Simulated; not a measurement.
**Single-point calculation of Ti₁₂H₄C (part 1 of 2)**

Ti₁₂H₄C (slab, 17 atoms in the cell), computed with DFT PBE+D3(BJ), scalar-relativistic, plane waves, PAW, no spin polarisation.

The structure derives from an entry of the Crystallography Open Database. It belongs to a series of runs on one base structure; here: the whole at its places in the relaxed adsorbed structure.

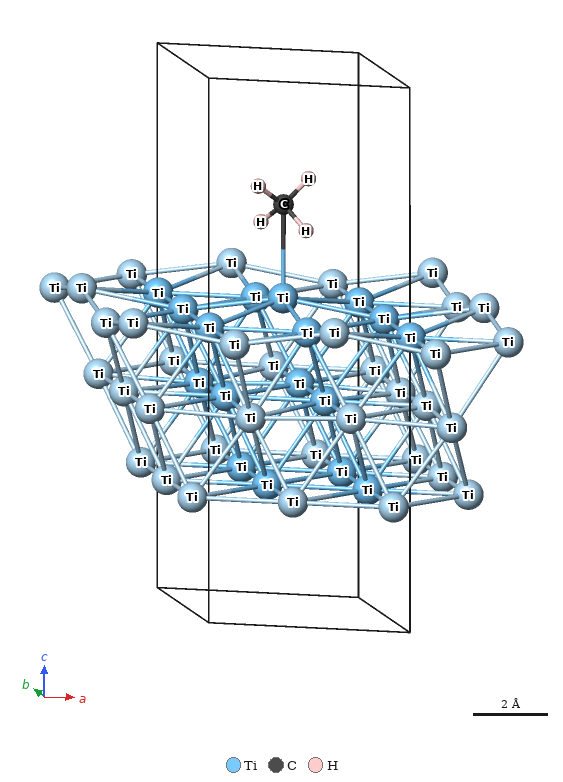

Fig. 1: The input geometry (ball-and-stick view of the cell of the calculation, with the vacuum cut short, seen slightly off an axis; neighbours outside the cell are drawn fainter). An atom can appear more than once, as a periodic image.

## The input
```yaml
crystal:
  lattice:
    - [5.7102790035, 0.0, 0.0]
    - [-2.8551395017, 4.9452466797, 0.0]
    - [0.0, 0.0, 24.3975232825]
  atoms:
    - { symbol: Ti, position: [0.3333333333, 0.1666666667, 0.3279021361] }
    - { symbol: Ti, position: [0.3333333333, 0.6666666667, 0.3279021361] }
    - { symbol: Ti, position: [0.8333333333, 0.1666666667, 0.3279021361] }
    - { symbol: Ti, position: [0.8333333333, 0.6666666667, 0.3279021361] }
    - { symbol: Ti, position: [0.6650571439, 0.3348369852, 0.4201275488] }
    - { symbol: Ti, position: [0.6647101217, 0.8303980564, 0.4202082621] }
    - { symbol: Ti, position: [0.1694516525, 0.3351566348, 0.420282655] }
    - { symbol: Ti, position: [0.1662922162, 0.8333225685, 0.4153999354] }
    - { symbol: Ti, position: [0.0040637089, 0.5111100415, 0.5098681068] }
    - { symbol: Ti, position: [0.0033144903, -0.0042160924, 0.5097183835] }
    - { symbol: Ti, position: [0.4974026184, 0.5014417198, 0.5286981163] }
    - { symbol: Ti, position: [0.4880085967, -0.0049190359, 0.5097195203] }
    - { symbol: C, position: [0.4990054104, 0.4988616277, 0.6353414139] }
    - { symbol: H, position: [0.662882639, 0.6523074399, 0.6604294914] }
    - { symbol: H, position: [0.3348500271, 0.3456894223, 0.6604180553] }
    - { symbol: H, position: [0.4133700194, 0.6033475519, 0.6106746246] }
    - { symbol: H, position: [0.5842870852, 0.3941829968, 0.6107598989] }
basis:
  ecutwfc: 420
kpoints:
  mp_grid: { grid: [4, 4, 1] }
hamiltonian:
  xc: pbe
  dispersion: d3bj
scf:
  occupations: { method: gaussian, width: 0.1 }
output:
  forces: true
  eigenvalues: true
  write_density: true
  volumetric_format: npy
efield:
  axis: 3
  dipole_correction: true
  ramp_width: 0.04
```

Command:
```bash
dft run input.yaml --threads 4 --pin off --max-ram 10240MiB --backend cpu --events-out ev --progress --plain --runs-dir out
```

## What the program printed
```
Engine: dft, x86_64-unknown-linux-gnu
Pseudopotentials: kind: paw
Pseudopotential: Ti, paw, valence charge 12, recommended cutoff 420 eV (normal), Ti.paw
Pseudopotential: C, paw, valence charge 4, recommended cutoff 420 eV (normal), C.paw
Pseudopotential: H, paw, valence charge 1, recommended cutoff 420 eV (normal), H.paw
Functional definition: PBE
  parameter kappa = 0.804
  parameter beta = 0.06672455060314922
  exchange = pbe_x(kappa = kappa, mu = beta*pi^2/3)
  correlation = pbe_c(beta = beta)
Crystal: 17 atoms, lattice volume = 688.955 Å³
Basis set: ecut = 420 eV, 13521 PW (Γ), exchange–correlation on 80×80×360 points (8 copies of the dense FFT grid, shifted against one another)
Bands: 93, of which v1, the nominal top of the filled ones, is band 76 counted from 1 (75 counted from 0)
Symmetry: 1 space group operations
Space group: P1 (ITA 1), of the structure as read, at distance tolerance 8.8e-5 Å
k-points: 10 of 16 (time reversal used)
Non-local potential: Ti, projectors of the file, l = 0: 3, l = 1: 2, l = 2: 3, l = 3: 1
Non-local potential: C, projectors of the file, l = 0: 2, l = 1: 2, l = 2: 1
Non-local potential: H, projectors of the file, l = 0: 2, l = 1: 1
PAW form: soft (Blöchl's): semilocal exchange-correlation on the pseudo side does not see the compensation charge
PAW one-centre angular grid: Ti, 590 points (default); XC on 64 Gauss nodes
PAW one-centre angular grid: C, 110 points (default); XC on 64 Gauss nodes
PAW one-centre angular grid: H, 110 points (default); XC on 64 Gauss nodes
Initial density: superposition of atomic densities (neutral atoms: chi_scale 0, normalization atom), corrected by the library's trained network
Initial wavefunctions: pseudopotential atomic-orbital guess
Functional: x = pbe(κ = 0.804, μ = 0.2195149727645171), c = pbe(β = 0.06672455060314922)
SCF iter   1: F=—  HF=-30309.785404 eV  |F-HF|=—  |Δ(HF+E_count)|=         —  Δρ=8.32e-3  dr2=4.46e0  ethr=1.77e-3  p=0.152 e·Å  D=4.00e-2 V/Å  ΔV_dip=-0.98 eV  dr2_dipole=1.06e0  V_vac-E_F(+/−)=3.30/4.28 eV  ⟨swp⟩=8.7  Hψ=4481  notcnv=0
efield: sawtooth ramp at fractional position 0.9742 (placed from the atoms, in the widest stretch of the axis that holds none; the zero of the levels goes with the place), width 0.0400; the density the first Hamiltonian is built on has a dipole p = 0.152 e·Å; the dipole correction subtracts the counter field D = 4.00e-2 V/Å, which shifts the + side's vacuum level by -0.98 eV against the − side's; the planar-averaged density in the ramp window peaks in size at 7.2e-5 e/Å³
preconditioner: auto → LDOS  [metal: Δε(μ)=0.016 eV  Ē_g=3.285 eV  σ=0.100 eV  W_gap=0.09  n_scr=94 (ndim 8)  ℏωp=10.6 eV  f_vac=0.590  D(μ)=22.36/eV (n_scr^D=162)  β→1.0]
SCF iter   2: F=—  HF=-30309.725921 eV  |F-HF|=—  |Δ(HF+E_count)|=   5.95e-2  Δρ=3.69e-3  dr2=1.54e-1  ethr=1.77e-3  p=0.231 e·Å  D=6.06e-2 V/Å  ΔV_dip=-1.48 eV  dr2_dipole=2.07e-3  V_vac-E_F(+/−)=3.04/4.52 eV  ⟨swp⟩=2.3  Hψ=1157  notcnv=0  defer=36
SCF iter   3: F=—  HF=-30309.719322 eV  |F-HF|=—  |Δ(HF+E_count)|=   6.60e-3  Δρ=1.56e-3  dr2=5.55e-2  ethr=1.01e-4  p=0.227 e·Å  D=5.95e-2 V/Å  ΔV_dip=-1.45 eV  dr2_dipole=4.32e-3  V_vac-E_F(+/−)=3.08/4.53 eV  ⟨swp⟩=2.0  Hψ=1288  notcnv=0  defer=45
SCF iter   4: F=—  HF=-30309.717328 eV  |F-HF|=—  |Δ(HF+E_count)|=   1.99e-3  Δρ=3.75e-4  dr2=3.94e-3  ethr=3.65e-5  p=0.234 e·Å  D=6.15e-2 V/Å  ΔV_dip=-1.50 eV  dr2_dipole=5.16e-4  V_vac-E_F(+/−)=3.06/4.56 eV  ⟨swp⟩=2.0  Hψ=913  notcnv=0  defer=45
SCF iter   5: F=—  HF=-30309.717442 eV  |F-HF|=—  |Δ(HF+E_count)|=   1.14e-4  Δρ=1.19e-4  dr2=1.15e-4  ethr=2.59e-6  p=0.237 e·Å  D=6.22e-2 V/Å  ΔV_dip=-1.52 eV  dr2_dipole=6.27e-6  V_vac-E_F(+/−)=3.06/4.58 eV  ⟨swp⟩=2.1  Hψ=1169  notcnv=0  defer=45
SCF iter   6: F=—  HF=-30309.717506 eV  |F-HF|=—  |Δ(HF+E_count)|=   6.38e-5  Δρ=5.92e-5  dr2=4.97e-5  ethr=7.57e-8  p=0.239 e·Å  D=6.28e-2 V/Å  ΔV_dip=-1.53 eV  dr2_dipole=4.09e-7  V_vac-E_F(+/−)=3.05/4.59 eV  ⟨swp⟩=3.0  Hψ=1221  notcnv=0  defer=45
SCF iter   7: F=—  HF=-30309.717504 eV  |F-HF|=—  |Δ(HF+E_count)|=   1.75e-6  Δρ=1.67e-5  dr2=4.58e-6  ethr=3.27e-8  p=0.239 e·Å  D=6.29e-2 V/Å  ΔV_dip=-1.53 eV  dr2_dipole=5.63e-7  V_vac-E_F(+/−)=3.06/4.59 eV  ⟨swp⟩=2.0  Hψ=1209  notcnv=0  defer=31
SCF iter   8: F=—  HF=-30309.717507 eV  |F-HF|=—  |Δ(HF+E_count)|=   2.87e-6  Δρ=9.17e-6  dr2=9.88e-7  ethr=3.01e-9  p=0.240 e·Å  D=6.30e-2 V/Å  ΔV_dip=-1.54 eV  dr2_dipole=2.16e-8  V_vac-E_F(+/−)=3.06/4.59 eV  ⟨swp⟩=2.1  Hψ=1162  notcnv=0  defer=31
SCF iter   9: F=—  HF=-30309.717507 eV  |F-HF|=—  |Δ(HF+E_count)|=   1.53e-7  Δρ=3.11e-6  dr2=1.18e-7  ethr=6.50e-10  p=0.240 e·Å  D=6.30e-2 V/Å  ΔV_dip=-1.54 eV  dr2_dipole=5.34e-11  V_vac-E_F(+/−)=3.06/4.59 eV  ⟨swp⟩=2.0  Hψ=1181  notcnv=0  defer=31
SCF iter  10: F=-30309.717507 eV  HF=-30309.717507 eV  |F-HF|=1.46e-8  |Δ(HF+E_count)|=   1.29e-7  Δρ=1.07e-6  dr2=1.78e-8  ethr=6.58e-11  p=0.240 e·Å  D=6.30e-2 V/Å  ΔV_dip=-1.54 eV  dr2_dipole=6.65e-10  V_vac-E_F(+/−)=3.06/4.60 eV  ⟨swp⟩=17.1  Hψ=3715  notcnv=0
SCF 1 converged in 10 iterations: F = -30309.717507 eV  dr2 = 1.78e-8
  greatest PAW one-centre occupation: 0.999 electrons in one spin orbital (limit 2), on the Ti atom at site 7 (counted from 0), in its partial waves of l = 0
```

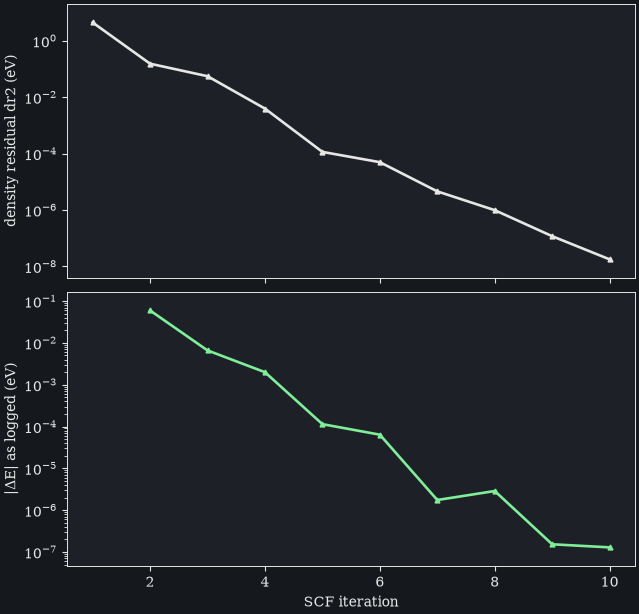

Fig. 2: Convergence of the self-consistent field: density residual dr2 and size of the energy change against the SCF iteration. The residual falls at every step.

```
SCF converged after 10 iterations
Free energy (F): -30309.717507 eV
Harris-Foulkes:  -30309.717507 eV  (|F-HF|=1.46e-8)
Internal energy: -30309.602171 eV  (E = F + TS)
E sigma→0 (E₀):  -30309.659839 eV
Entropy (-TS):   -0.115336 eV (-6.784 meV/atom)
Fermi energy:    1.766675 eV
Dipole field:    D = 0.062990 V/Å  (p = 0.239830 e·Å, saw-weighted, corrected)
Work function:   Φ+ = 3.0580 eV   Φ− = 4.5948 eV
Levels:          The Fermi level and band energies are counted from a zero that moves with the ramp; work functions are not
--- Per-component energies (eV) ---
  E_band       = -3597.634868
  E_kinetic    = 3423.879975
  E_local      = -155373.050217  (includes V_loc(G=0)·N_el)
  E_nonlocal   = 140.844372
  E_hartree    = 75915.344148
  E_xc         = -1250.342018
  E_vxc        = -1564.623082  (∫ρ·V_xc dr)
  E_paw        = -12678.509584  (= ΣΔE_a)
  E_vpaw       = -2069.970285  (= ΣTr[D̂ρ^β])
  E_aug_tail   = -0.003923  (compensation charges beyond the density's cutoff)
  E_efield     = 0.007554  (sawtooth field / dipole correction)
  E_vefield    = 14.587127  (∫n·V_field dr)
  E_ewald      = 59517.670964
  E_disp       = -5.443441  (pairwise vdW)
  E_smearing   = -0.115336  (= −TS)
  E_closure    = 0.000000  (closes the sum)
  Σ components = -30309.717507   (vs F -30309.717507, Δ=0.00e0)
--- Forces (eV/Å), atoms counted from 1 ---
  atom   1  Ti    -0.01357580     0.16751965    -0.15450906
  atom   2  Ti     0.14702902    -0.08844375    -0.14272368
  atom   3  Ti     0.01350534    -0.00493167     0.45717607
  atom   4  Ti    -0.15053212    -0.07487428    -0.16310114
  atom   5  Ti     0.00032561    -0.00238485     0.00038344
  atom   6  Ti    -0.00266806     0.00259973     0.00022343
  atom   7  Ti    -0.00336467    -0.00126153     0.00225585
  atom   8  Ti     0.00570015     0.00117106     0.00040820
  atom   9  Ti     0.00174336     0.00175530     0.00049690
  atom  10  Ti    -0.00165519     0.00143847     0.00231144
  atom  11  Ti     0.00384430    -0.00343136    -0.00482499
  atom  12  Ti     0.00078966    -0.00192363     0.00100704
  atom  13  C     -0.00426407     0.00257527     0.00153985
  atom  14  H     -0.00960356    -0.01007961    -0.00712862
  atom  15  H      0.00676763     0.01108917    -0.00408093
  atom  16  H      0.01329865    -0.00793255     0.01065844
  atom  17  H     -0.00734089     0.00711511    -0.00003370
  max |Σ_I F_I| component: 5.85e-5 eV/Å
--- Band table (eV; the first three rows and the last of 10) ---
  k-point 0: bands = ["-55.0993", "-54.9670", "-54.8802", "-54.8695", "-54.8403", "-54.8394", "-54.7997", "-54.7961", "-54.6838", "-54.6137", "-54.6107", "-54.4985", "-31.5585", "-31.5570", "-31.5440", "-31.5104", "-31.5079", "-31.4945", "-31.4499", "-31.4265", "-31.3945", "-31.3929", "-31.3626", "-31.1963", "-31.1324", "-31.1306", "-31.1229", "-31.1203", "-31.0791", "-31.0394", "-31.0392", "-31.0357", "-30.9910", "-30.9847", "-30.9831", "-30.8875", "-30.8872", "-30.8546", "-30.8516", "-30.8257", "-30.8195", "-30.8158", "-30.7475", "-30.7291", "-30.7281", "-30.6869", "-30.5885", "-30.5866", "-12.7412", "-5.4249", "-5.2422", "-5.0318", "-3.8221", "-2.4200", "-1.2428", "-0.8222", "-0.7302", "-0.7259", "-0.5823", "-0.5379", "-0.5370", "-0.1344", "-0.0518", "-0.0481", "0.1159", "0.1188", "0.1700", "0.8631", "0.8995", "0.9164", "1.5274", "1.7091", "2.1031", "2.1119", "2.1308", "2.2925", "2.3358", "2.3448", "2.4905", "2.4927", "2.5887", "2.6602", "2.6620", "2.6838", "2.6948", "2.6970", "2.7022", "2.7776", "2.7809", "2.9927", "2.9952", "3.0114", "3.3707"]
```

Time and hardware: the PBE+D3(BJ) single point behind this (17 atoms in its input) needed 8.9 s of wall time on 4 threads of Intel Xeon 6975P-C (Granite Rapids), with a peak memory of 1.7 GiB. The host was shared with other jobs. The program was a development build.
